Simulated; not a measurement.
# Run report: W, geometry relaxation (part 1 of 3)

W (slab, 12 atoms in the cell), computed with DFT PBEsol, scalar-relativistic, plane waves, PAW, no spin polarisation.

The structure derives from an entry of the Crystallography Open Database. It belongs to a series of runs on one base structure; here: (1 1 1) slab, atoms relaxed. Figures and captions count atoms from 1; the log counts them from 0 in places.

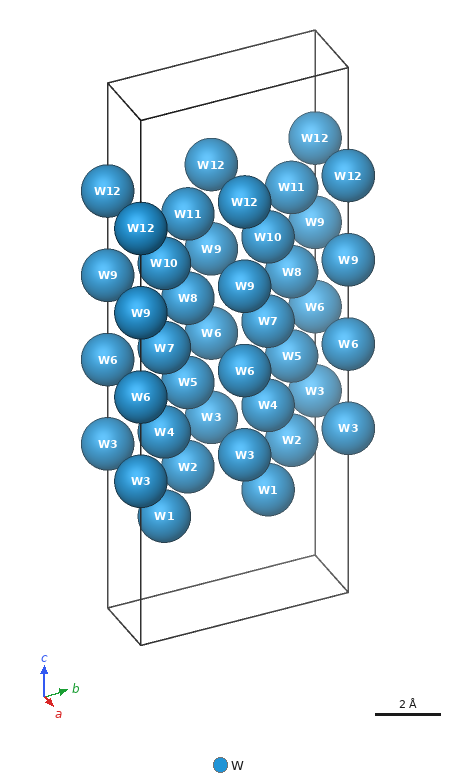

**Figure 1.** The starting structure (spheres-only view of the 1 × 2 repeat of the cell, with the vacuum cut short, seen slightly off an axis; atoms are numbered from 1 in the order of the input). An atom can appear more than once, as a periodic image.

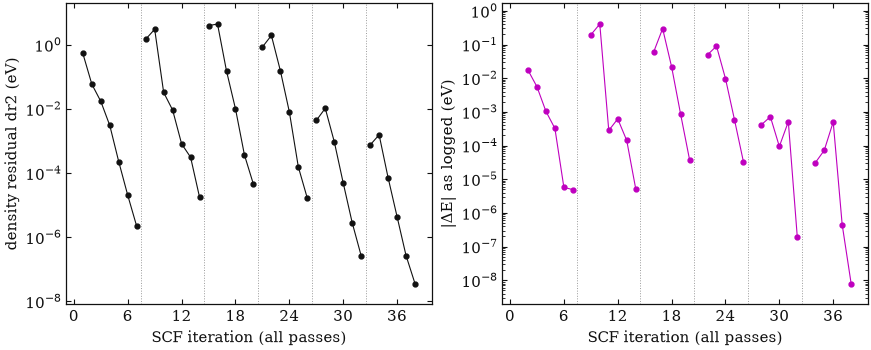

**Figure 2.** Convergence of the self-consistent field: density residual dr2 and size of the energy change against the SCF iteration. The dotted lines part the SCF passes of the relaxation: geometry steps, rejected trials and re-solves on a re-selected basis. The 6 passes take 6 to 7 iterations each, 38 in all.

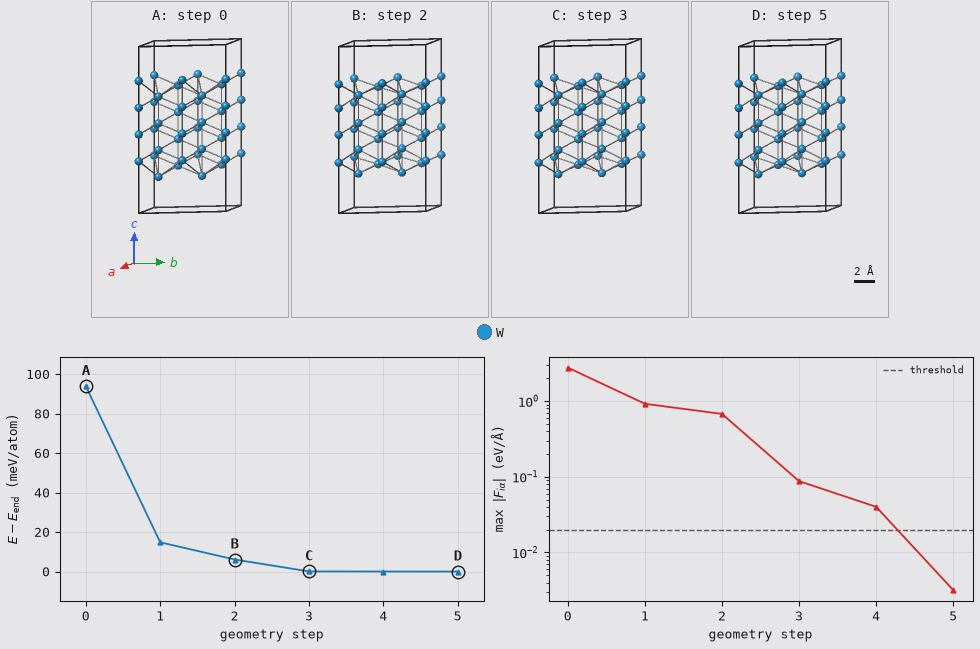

**Figure 3.** Frames of the relaxation (ball-and-stick view of the 1 × 2 repeat of the cell, with the vacuum cut short, seen slightly off an axis) above the curves, on which the letters mark them (the first geometry is step 0 here and step 1 in the log).

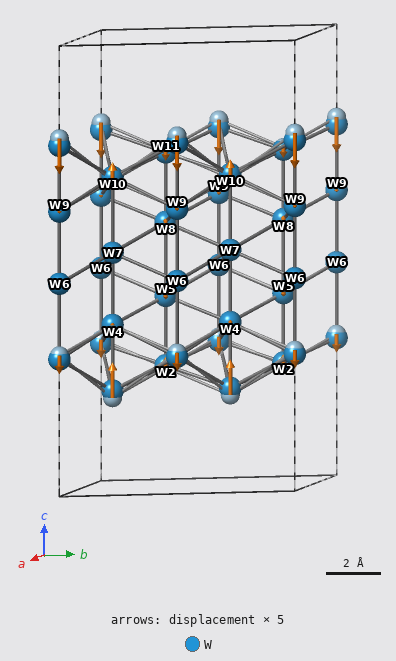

**Figure 4.** Start (faint) and end (solid) with the displacements as orange arrows, magnified 5 times (ball-and-stick view of the 1 × 2 repeat of the cell, with the vacuum cut short, seen slightly off an axis). The largest moves, 0.27 Å, are those of W1 and W12. The cell doesn't change. Among the contacts that change: W1–W4 2.732 → 2.482 Å, W10–W12 3.154 → 2.937 Å, W3–W6 2.732 → 2.858 Å, W2–W5 2.732 → 2.619 Å. Over 5 geometry steps the energy falls by 93.9 meV per atom. Largest force component: 2.8 eV/Å at the start, 0.0032 eV/Å at the end. (Atoms are counted from 1 in the order of the input.)

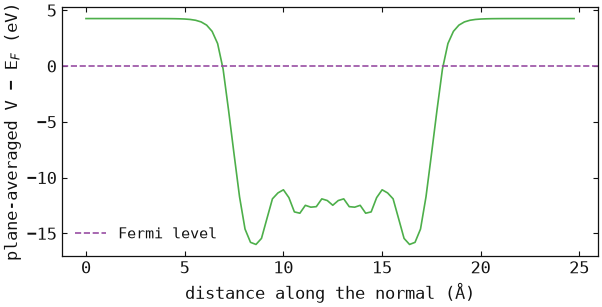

**Figure 5.** Plane average of the electrostatic potential energy of an electron across the cell, from the Fermi level. The vacuum level lies 4.25 eV above the Fermi level.

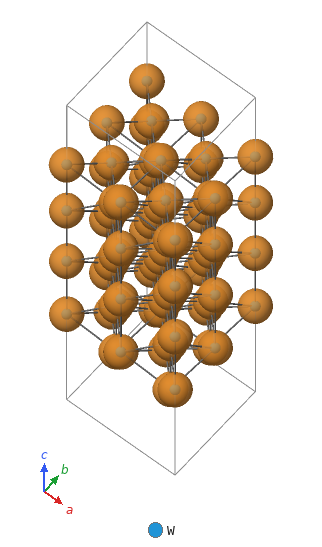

**Figure 6.** Isosurface of the valence pseudo-density at 1.5 e/Å³ (orange), seen at an oblique angle. Sticks mark near contacts. At this value the density breaks into separate islands; it holds about 55 % of the electrons treated as valence (semicore included). It is pinched off along the W–W (2.48 Å), W–W (2.62 Å), W–W (2.67 Å) and W–W (2.71 Å) contacts. On the grid the lowest density along these lines, outside the cores, is 0.7 e/Å³ (W–W, 2.48 Å), 0.54 e/Å³ (W–W, 2.62 Å), 0.46 e/Å³ (W–W, 2.67 Å) and 0.43 e/Å³ (W–W, 2.71 Å). The plotted fields are those of the smooth pseudo-waves, so they aren't physical inside the PAW spheres.

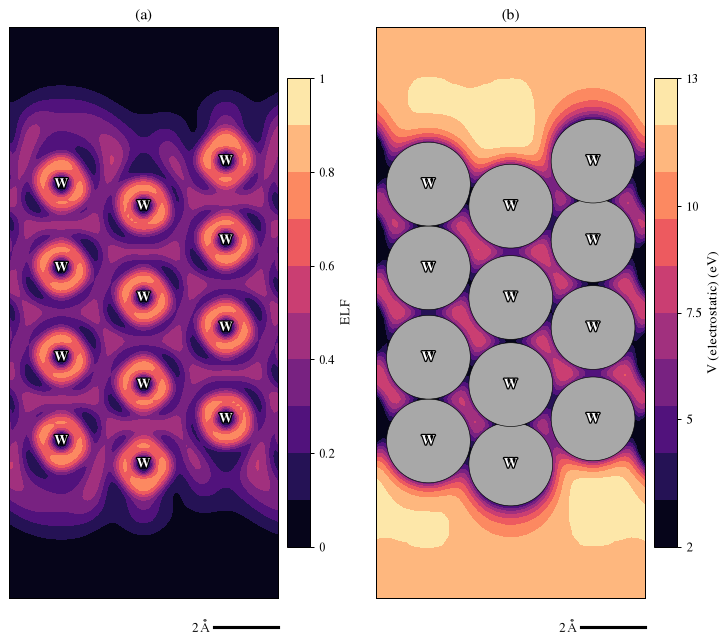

**Figure 7.** (a) ELF; (b) electrostatic potential energy of an electron on the (110) plane of the calculation cell, a cut from vacuum to vacuum. Grey discs, where drawn, cover atomic cores. The section cuts through W sites. W–W (2.48 Å): the ELF is about 0.50 at the midpoint (metallic bonding. W–W (2.62 Å): the ELF is about 0.45 at the midpoint, as expected for nearly free electrons, as in a simple metal. W–W (2.67 Å): the ELF is about 0.40 at the midpoint, which marks metallic bonding. W–W (2.71 Å): the ELF is about 0.40 at the midpoint (nearly free electrons, as in a simple metal). The strong features right at W lie inside the PAW spheres (semicore, d or f shells) and say nothing about bonding.

The input and output of the run follow.

## The input
```yaml
crystal:
  lattice:
    - [4.4609390818, 0.0, 0.0]
    - [-2.2304695409, 3.8632865695, 0.0]
    - [0.0, 0.0, 25.016439147]
  atoms:
    - { symbol: W, position: [0.6666666667, 0.3333333333, 0.2998028599] }
    - { symbol: W, position: [0.3333333333, 0.6666666667, 0.3362023399] }
    - { symbol: W, position: [0.0, 0.0, 0.3726018199] }
    - { symbol: W, position: [0.6666666667, 0.3333333333, 0.4090012999] }
    - { symbol: W, position: [0.3333333333, 0.6666666667, 0.44540078] }
    - { symbol: W, position: [0.0, 0.0, 0.48180026] }
    - { symbol: W, position: [0.6666666667, 0.3333333333, 0.51819974] }
    - { symbol: W, position: [0.3333333333, 0.6666666667, 0.55459922] }
    - { symbol: W, position: [0.0, 0.0, 0.5909987001] }
    - { symbol: W, position: [0.6666666667, 0.3333333333, 0.6273981801] }
    - { symbol: W, position: [0.3333333333, 0.6666666667, 0.6637976601] }
    - { symbol: W, position: [0.0, 0.0, 0.7001971401] }
basis:
  ecutwfc: 420
kpoints:
  mp_grid: { grid: [9, 9, 1] }
hamiltonian:
  xc: pbesol
scf:
  occupations: { method: gaussian, width: 0.1 }
output:
  forces: true
  eigenvalues: true
  write_density: true
  write_potential: true
  elf: true
  volumetric_format: npy
relax:
  adjacent_minimum: "off"
  f_tol: 0.02
  max_steps: 60
efield:
  axis: 3
  dipole_correction: true
  ramp_width: 0.04
```

Run as:
```bash
dft run input.yaml --threads 2 --pin off --max-ram 5120MiB --backend cpu --events-out ev --progress --plain --runs-dir out
```

## The program's output
```
Engine: dft, x86_64-unknown-linux-gnu
Pseudopotentials: kind: paw
Pseudopotential: W, paw, valence charge 14, recommended cutoff 420 eV (normal), W.paw
Functional definition: PBEsol
  exchange = pbesol_x
  correlation = pbesol_c
Crystal: 12 atoms, lattice volume = 431.130 Å³
Basis set: ecut = 420 eV, 8477 PW (Γ), exchange–correlation on 60×60×360 points (8 copies of the dense FFT grid, shifted against one another)
Bands: 101, of which v1, the nominal top of the filled ones, is band 84 counted from 1 (83 counted from 0)
Symmetry: 6 space group operations
k-points: 12 of 81 (time reversal used)
Non-local potential: W, projectors of the file, l = 0: 3, l = 1: 2, l = 2: 2, l = 3: 1
PAW form: soft (Blöchl's): semilocal exchange-correlation on the pseudo side does not see the compensation charge
PAW frozen core: W, regenerated for the run's functional, and the local potential with it (the file was generated under x = pbe(κ = 0.804, μ = 0.2195149727645171), c = pbe(β = 0.06672455060314922))
PAW one-centre angular grid: W, 590 points (default); XC on 64 Gauss nodes
Initial density: superposition of atomic densities (neutral atoms: chi_scale 0, normalization atom), corrected by the library's trained network
Initial wavefunctions: pseudopotential atomic-orbital guess
Functional: x = pbesol(κ = 0.804, μ = 0.12345679012345678), c = pbesol(β = 0.046)
SCF iter   1: F=—  HF=-123069.405491 eV  |F-HF|=—  |Δ(HF+E_count)|=         —  Δρ=4.88e-3  dr2=5.37e-1  ethr=1.77e-3  p=0.000 e·Å  D=2.16e-13 V/Å  ΔV_dip=-0.00 eV  dr2_dipole=1.36e-8  V_vac-E_F(+/−)=4.34/4.34 eV  ⟨swp⟩=9.0  Hψ=5795  notcnv=0
efield: sawtooth ramp at fractional position 0.9800 (placed from the atoms, in the widest stretch of the axis that holds none; the zero of the levels goes with the place), width 0.0400; the density the first Hamiltonian is built on has a dipole p = 0.000 e·Å; the dipole correction subtracts the counter field D = 2.16e-13 V/Å, which shifts the + side's vacuum level by -0.00 eV against the − side's; the planar-averaged density in the ramp window peaks in size at 9.7e-5 e/Å³
preconditioner: auto → LDOS  [metal: Δε(μ)=0.005 eV  Ē_g=4.547 eV  σ=0.100 eV  W_gap=0.03  n_scr=96 (ndim 8)  ℏωp=15.2 eV  f_vac=0.479  D(μ)=14.65/eV (n_scr^D=108)  β→1.0]
SCF iter   2: F=—  HF=-123069.388056 eV  |F-HF|=—  |Δ(HF+E_count)|=   1.74e-2  Δρ=2.43e-3  dr2=5.92e-2  ethr=3.20e-4  p=-0.000 e·Å  D=-8.47e-7 V/Å  ΔV_dip=0.00 eV  dr2_dipole=2.87e-9  V_vac-E_F(+/−)=4.13/4.13 eV  ⟨swp⟩=2.0  Hψ=1761  notcnv=0  defer=48
SCF iter   3: F=—  HF=-123069.382465 eV  |F-HF|=—  |Δ(HF+E_count)|=   5.59e-3  Δρ=9.97e-4  dr2=1.72e-2  ethr=3.52e-5  p=0.000 e·Å  D=7.87e-7 V/Å  ΔV_dip=-0.00 eV  dr2_dipole=2.29e-9  V_vac-E_F(+/−)=4.14/4.14 eV  ⟨swp⟩=2.8  Hψ=1799  notcnv=0  defer=48
SCF iter   4: F=—  HF=-123069.381427 eV  |F-HF|=—  |Δ(HF+E_count)|=   1.04e-3  Δρ=3.60e-4  dr2=3.05e-3  ethr=1.02e-5  p=0.000 e·Å  D=8.96e-7 V/Å  ΔV_dip=-0.00 eV  dr2_dipole=2.67e-10  V_vac-E_F(+/−)=4.12/4.12 eV  ⟨swp⟩=2.1  Hψ=1497  notcnv=0  defer=48
SCF iter   5: F=—  HF=-123069.381750 eV  |F-HF|=—  |Δ(HF+E_count)|=   3.23e-4  Δρ=9.05e-5  dr2=2.25e-4  ethr=1.82e-6  p=0.000 e·Å  D=8.06e-7 V/Å  ΔV_dip=-0.00 eV  dr2_dipole=4.65e-10  V_vac-E_F(+/−)=4.11/4.11 eV  ⟨swp⟩=2.1  Hψ=1640  notcnv=0  defer=11
SCF iter   6: F=—  HF=-123069.381756 eV  |F-HF|=—  |Δ(HF+E_count)|=   5.74e-6  Δρ=2.93e-5  dr2=2.03e-5  ethr=1.34e-7  p=0.000 e·Å  D=5.44e-7 V/Å  ΔV_dip=-0.00 eV  dr2_dipole=9.62e-11  V_vac-E_F(+/−)=4.10/4.10 eV  ⟨swp⟩=2.0  Hψ=1495  notcnv=0  defer=11
SCF iter   7: F=-123069.381761 eV  HF=-123069.381761 eV  |F-HF|=3.58e-7  |Δ(HF+E_count)|=   4.91e-6  Δρ=1.13e-5  dr2=2.18e-6  ethr=5.95e-9  p=0.000 e·Å  D=2.92e-7 V/Å  ΔV_dip=-0.00 eV  dr2_dipole=8.79e-12  V_vac-E_F(+/−)=4.10/4.10 eV  ⟨swp⟩=24.2  Hψ=12819  notcnv=0
SCF 1 converged in 7 iterations: F = -123069.381761 eV  dr2 = 2.18e-6
  Residual-converged pass: ⟨swp⟩=1.0  Hψ=1260  notcnv=0  max |occ|·‖R‖ = 7.0e-9 eV (tolerance 1.0e-8 eV)  dr2=2.18e-6  dr2_onsite=9.97e-9  max |Δocc| = 5.0e-10
  greatest PAW one-centre occupation: 1.000 electrons in one spin orbital (limit 2), on the W atom at site 10 (counted from 0), in its partial waves of l = 0
relax step   1: F+E_penalty+E_count = -123069.38176100 eV  Δ(F+E_penalty+E_count) = +0.000e0 eV  max|allowed force component| = 2.773e0 eV/Å  Δτ_max = 0.0000 Å  (7 SCF iters, dr2 threshold 1.00e-5 eV, accepted)
Initial density: handed on by an earlier stage of this run
Initial wavefunctions: those handed on with the density
iter 1 solved again at ethr=8.49e-4 eV; its pass at ethr=3.10e-3 eV (dr2=1.43e0 eV) is discarded
```

Time and hardware: the PBEsol relaxation behind this (12 atoms in its input) took 3.2 min of wall time on 2 threads of AMD EPYC 7R43 (Zen 3), with a peak memory of 1.1 GiB. The host was shared, and the program was a development build.
